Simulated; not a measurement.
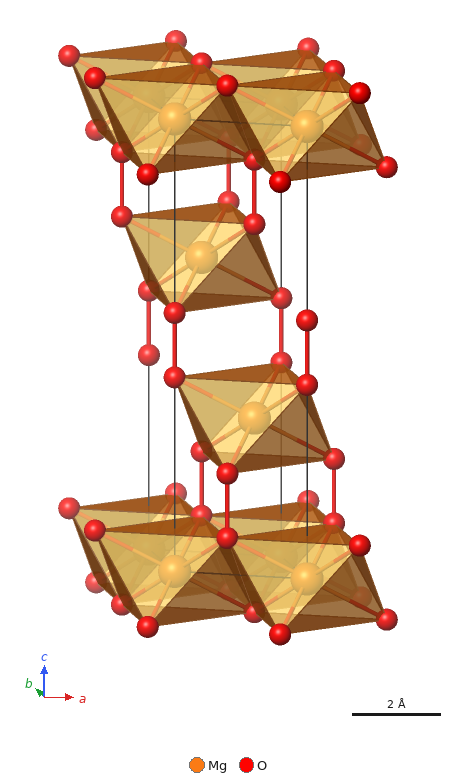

Figure 1. The structure (polyhedral view of the cell 3 times as large as that of the calculation, set on its symmetry axes, seen slightly off an axis; polyhedra are completed across the faces of the cell). An atom can appear more than once, as a periodic image.

# Single-point calculation of MgO₂

MgO₂ (3 atoms in the cell), computed with DFT r2SCAN, scalar-relativistic, plane waves, PAW, no spin polarisation.

The structure derives from a Materials Project entry. Figures and captions count atoms from 1; the log counts them from 0 in places.

## The program's output
```
Engine: dft, x86_64-unknown-linux-gnu
Pseudopotentials: kind: paw
Pseudopotential: Mg, paw, valence charge 10, recommended cutoff 500 eV (meta_gga), Mg.paw
Pseudopotential: O, paw, valence charge 6, recommended cutoff 500 eV (meta_gga), O.paw
Functional definition: r2SCAN
  parameter k0 = 0.174
  parameter k1 = 0.065
  parameter a1 = 4.9479
  exchange = r2scan_x(k0 = k0, k1 = k1, a1 = a1)
  correlation = r2scan_c
Crystal: 3 atoms, lattice volume = 31.170 Å³
Basis set: ecut = 500 eV, 775 PW (Γ), exchange–correlation on 120×120×120 points (64 copies of the dense FFT grid, shifted against one another)
Bands: 15, of which v1, the nominal top of the filled ones, is band 11 counted from 1 (10 counted from 0)
Symmetry: 12 space group operations
Space group: R-3m (ITA 166), of the structure as read, at distance tolerance 3.1e-5 Å
k-points: 189 of 1728
Non-local potential: Mg, projectors of the file, l = 0: 3, l = 1: 2, l = 2: 1
Non-local potential: O, projectors of the file, l = 0: 2, l = 1: 2, l = 2: 1
PAW form: soft (Blöchl's): semilocal exchange-correlation on the pseudo side does not see the compensation charge
PAW frozen core: Mg, regenerated for the run's functional (the file was generated under x = pbe(κ = 0.804, μ = 0.2195149727645171), c = pbe(β = 0.06672455060314922))
PAW frozen core: O, regenerated for the run's functional (the file was generated under x = pbe(κ = 0.804, μ = 0.2195149727645171), c = pbe(β = 0.06672455060314922))
PAW one-centre angular grid: Mg, 302 points (default); XC on 224 Gauss nodes
PAW one-centre angular grid: O, 302 points (default); XC on 160 Gauss nodes
Initial density: superposition of atomic densities (neutral atoms: chi_scale 0, normalization atom), corrected by the library's trained network
Initial wavefunctions: pseudopotential atomic-orbital guess
Functional: x = r2scan, c = r2scan; τ floored in thin density (d = 2e-4 eV/Å³)
SCF iter   1: F=—  HF=-3063.630289 eV  |F-HF|=—  |Δ(HF+E_count)|=         —  Δρ=1.06e-2  dr2=1.14e-2  dr2_τ=1.31e-1  ethr=1.77e-3  ⟨swp⟩=5.4  Hψ=15453  notcnv=0
preconditioner: auto → none  [insulator: Δε(μ)=2.917 eV  Ē_g=17.531 eV  σ=0.050 eV  W_gap=1.00  n_scr=14 (ndim 8)  ℏωp=24.9 eV  f_vac=0.042  D(μ)=0.00/eV (n_scr^D=0)  ε∞_Penn≈3.0]
SCF iter   2: F=—  HF=-3063.703693 eV  |F-HF|=—  |Δ(HF+E_count)|=   7.34e-2  Δρ=4.97e-3  dr2=2.61e-3  dr2_τ=2.24e-4  ethr=5.17e-5  ⟨swp⟩=2.0  Hψ=7186  notcnv=0
SCF iter   3: F=—  HF=-3063.704106 eV  |F-HF|=—  |Δ(HF+E_count)|=   4.13e-4  Δρ=1.21e-3  dr2=2.48e-4  dr2_τ=2.90e-5  ethr=1.18e-5  ⟨swp⟩=2.4  Hψ=4721  notcnv=0
SCF iter   4: F=—  HF=-3063.704051 eV  |F-HF|=—  |Δ(HF+E_count)|=   5.51e-5  Δρ=3.02e-4  dr2=1.73e-5  dr2_τ=5.05e-6  ethr=1.13e-6  ⟨swp⟩=2.0  Hψ=3919  notcnv=0
SCF iter   5: F=—  HF=-3063.704051 eV  |F-HF|=—  |Δ(HF+E_count)|=   1.07e-7  Δρ=5.99e-5  dr2=3.37e-7  dr2_τ=6.57e-8  ethr=7.89e-8  ⟨swp⟩=2.0  Hψ=3925  notcnv=0
SCF iter   6: F=-3063.704052 eV  HF=-3063.704052 eV  |F-HF|=3.30e-9  |Δ(HF+E_count)|=   4.33e-7  Δρ=1.06e-5  dr2=1.77e-8  dr2_τ=2.28e-9  ethr=4.55e-10  ⟨swp⟩=9.3  Hψ=19271  notcnv=0
SCF 1 converged in 6 iterations: F = -3063.704052 eV  dr2 = 1.77e-8
  greatest PAW one-centre occupation: 1.000 electrons in one spin orbital (limit 2), on the Mg atom at site 0 (counted from 0), in its partial waves of l = 0
SCF converged after 6 iterations
Free energy (F): -3063.704052 eV
Harris-Foulkes:  -3063.704052 eV  (|F-HF|=3.30e-9)
Internal energy: -3063.704052 eV  (E = F + TS)
E sigma→0 (E₀):  -3063.704052 eV
Fermi energy:    7.416765 eV
--- Per-component energies (eV) ---
  E_band       = -379.815396
  E_kinetic    = 427.394419
  E_local      = -2147.140579  (includes V_loc(G=0)·N_el)
  E_nonlocal   = 190.877911
  E_hartree    = 749.832387
  E_xc         = -173.880412
  E_vxc        = -251.315347  (∫ρ·V_xc dr)
  E_paw        = -615.358055  (= ΣΔE_a)
  E_vpaw       = -115.886331  (= ΣTr[D̂ρ^β])
  E_aug_tail   = 0.002086  (compensation charges beyond the density's cutoff)
  E_vtau       = 16.590772  (kinetic-family band-sum trace: ∫τ·v_τ [+ j·A + Jᵃ·Aᵃ] dr)
  E_ewald      = -1495.341718
  E_core_change = -0.090090  (= ΣΔE_core)
  E_smearing   = -0.000000  (= −TS)
  E_closure    = 0.000000  (closes the sum)
  Σ components = -3063.704052   (vs F -3063.704052, Δ=0.00e0)
--- Forces (eV/Å), atoms counted from 1 ---
  atom   1  Mg    -0.00000000     0.00000000     0.00000000
  atom   2  O     -0.00000000     0.00000000     0.21559552
  atom   3  O      0.00000000    -0.00000000    -0.21559552
  max |Σ_I F_I| component: 5.55e-17 eV/Å
--- Stress (GPa, compression-positive) ---
       -4.868859       0.000000      -0.000000
        0.000000      -4.868859       0.000000
        0.000000       0.000000      -6.569148
  P = ⅓ Tr σ = -5.4356 GPa (-54.356 kbar)
--- Band table (eV; the first three rows and the last of 189) ---
  k-point 0: bands = ["-70.1991", "-35.3230", "-35.2922", "-35.2922", "-16.3047", "-9.4967", "-1.5966", "2.5202", "2.5202", "5.1191", "5.1191", "11.2505", "11.5590", "19.0962", "21.1237"]
  k-point 1: bands = ["-70.1989", "-35.3227", "-35.2944", "-35.2927", "-16.2725", "-9.5165", "-1.5474", "2.3274", "2.4965", "5.0732", "5.0885", "11.3518", "11.7231", "19.1312", "20.9881"]
  k-point 2: bands = ["-70.1986", "-35.3218", "-35.3005", "-35.2939", "-16.1832", "-9.5705", "-1.4117", "1.8330", "2.4328", "4.9675", "5.0058", "11.3649", "12.3892", "19.2086", "19.7674"]
  k-point 188: bands = ["-70.1990", "-35.3269", "-35.2923", "-35.2923", "-15.7874", "-11.0702", "1.1045", "1.9862", "1.9862", "5.9420", "5.9420", "8.8909", "11.6718", "16.4042", "21.1851"]
```

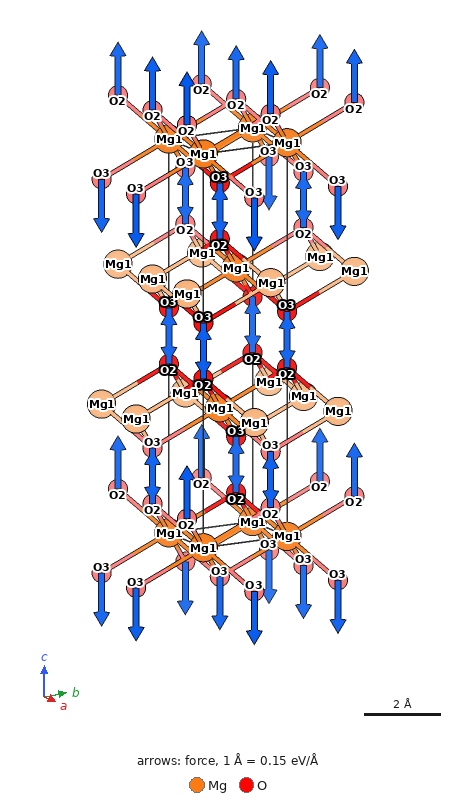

Figure 2. Forces on the atoms as blue arrows (ball-and-stick view of the cell 3 times as large as that of the calculation, set on its symmetry axes, seen slightly off an axis; neighbours outside the cell are drawn fainter; atoms are numbered from 1 in the order of the input). The largest act on O2, O3 (0.22 eV/Å). The geometry is not a stationary point of this energy.

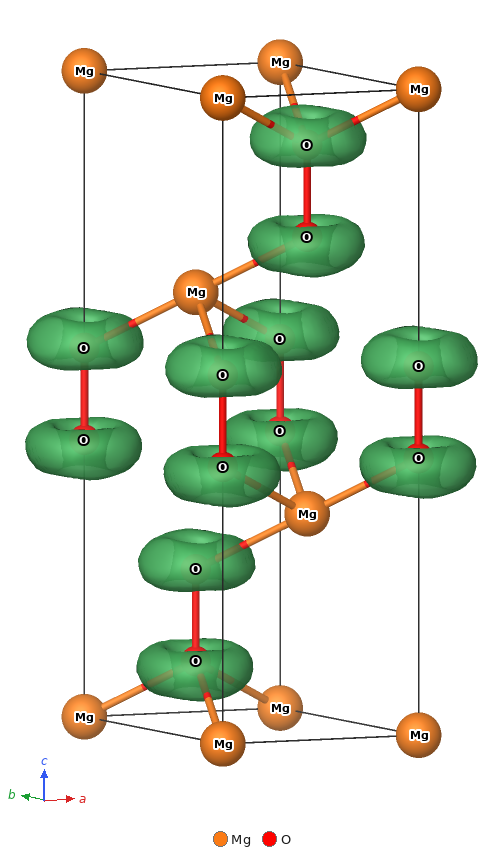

Figure 3. Isosurface of the electron localisation function at 0.8 (green), seen at an oblique angle. Only the valence region is drawn (cores and ρ < 0.01 e/Å³ removed). Sticks mark near contacts. The outline is the cell set on symmetry axes. Along the contacts the grid gives the following. O–O (1.49 Å): the ELF peaks at about 0.70 between the atoms. Mg–O (2.11 Å): the ELF is about 0.35 at the midpoint, which marks a closed-shell, largely ionic contact. The fields are those of the smooth PAW valence density.

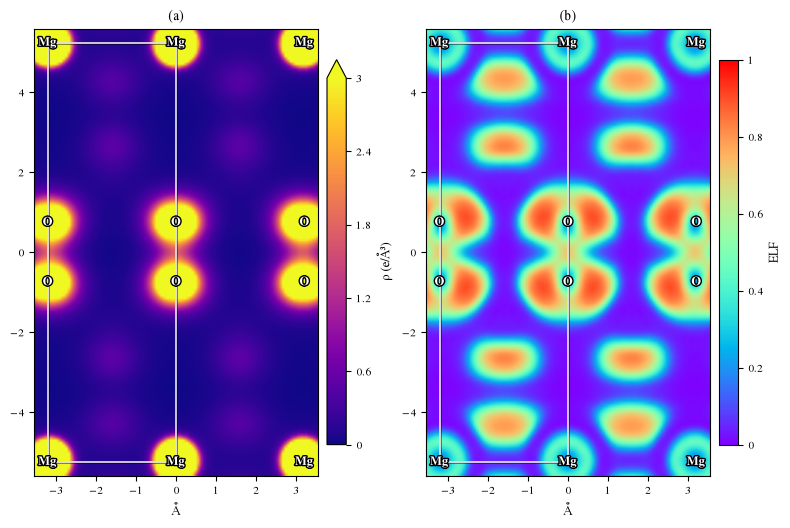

Figure 4. (a) valence electron density; (b) ELF on the (010) plane of the conventional cell. Atoms in the plane: Mg and O. O–O (1.49 Å): ρ is about 1.7 e/Å³ halfway; the ELF peaks at about 0.70 between the atoms. Away from the nuclei the density in this plane falls to 0.02 e/Å³ at its lowest.

This output came from the following input.

## Input file
```yaml
crystal:
  lattice:
    - [1.604761016, 0.9265092046, 3.4939788749]
    - [-1.604761016, 0.9265092046, 3.4939788749]
    - [0.0, -1.8530184092, 3.4939788749]
  atoms:
    - { symbol: Mg, position: [0.0, 0.0, 0.0] }
    - { symbol: O, position: [0.428786, 0.428786, 0.428786] }
    - { symbol: O, position: [0.571214, 0.571214, 0.571214] }
basis:
  ecutwfc: 500
kpoints:
  mp_grid: { grid: [12, 12, 12] }
hamiltonian:
  xc: r2scan
scf:
  occupations: { method: gaussian, width: 0.05 }
output:
  forces: true
  stress: true
  eigenvalues: true
  write_density: true
  write_potential: true
  elf: true
  volumetric_format: npy
```

Command:
```bash
dft run input.yaml --threads 1 --pin off --max-ram 2560MiB --backend cpu --events-out ev --progress --plain --runs-dir out
```

## Key numbers

- outcome: converged
- space group (tolerance 0.01 Å): R-3m (166)
- electrons treated: 22
- free energy: −3063.7041 eV
- Fermi energy: 7.417 eV
- gap on the k-point mesh: 2.95 eV
- pressure: −5.44 GPa
- largest force (length of the vector): 0.216 eV/Å
- hardware: 1 thread of Intel Xeon (Sapphire Rapids), 32 GiB of memory available, shared host
- wall time: 8.5 s
- peak memory: 0.54 GiB

## Notes

The cell is under a tension of 5.4 GPa at this level, so it is not at its volume of zero pressure.
